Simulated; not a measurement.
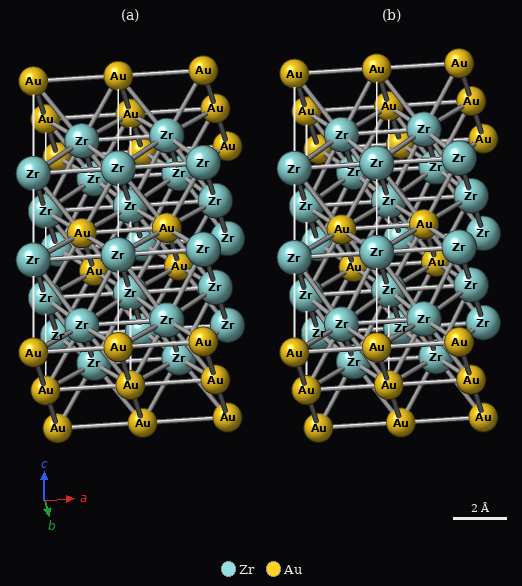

Left: a crystal of Zr2Au (set up in I4/mmm). Right: the same structure after one change, at the same scale. Style: ball-and-stick. Shown: the cell of the calculation, repeated 2 × 2 × 1 with one cell outlined, from a free direction.

Method: DFT PBEsol, scalar-relativistic, plane waves, PAW. Set-up: plane-wave cutoff 420 eV; k-point mesh 12 × 12 × 4; occupations gaussian; smearing width 0.1 eV; no spin polarisation.

Q: What was changed?

A: Uniaxial strain along a, −3.0 %, is applied. The b and c axes and the atoms are relaxed.

Q: And its effect?

A: The energy rises by 5.5 meV per atom. The pressure goes from 0.0 to 0.9 GPa. The principal stresses (compression positive) are 2.7 GPa along a and none across it. It is metallic before and after. The volume changes by −0.8 %, with a 3.266 → 3.168 Å (−3.0 %), b 3.266 → 3.249 Å (−0.5 %), c 11.532 → 11.851 Å (+2.8 %). No atom moves by more than 0.005 Å relative to the cell. Near-neighbour distances before and after: Zr–Zr 3.266 → 3.168 to 3.249 Å, Au–Au 3.266 → 3.168 to 3.249 Å, Zr–Zr 3.108 → 3.115 Å. The space group (tolerance 0.01 Å) goes from I4/mmm (No. 139) to Immm (No. 71).

Wall time of the runs with 6 atoms in the input, where recorded: PBEsol single point, 26 s on one thread of AMD EPYC 7R43 (Zen 3); PBEsol cell relaxation, 4.3 min on one thread of Arm Neoverse V2. This isn't a like-for-like benchmark. The hosts were shared with other jobs. The program was a development build.
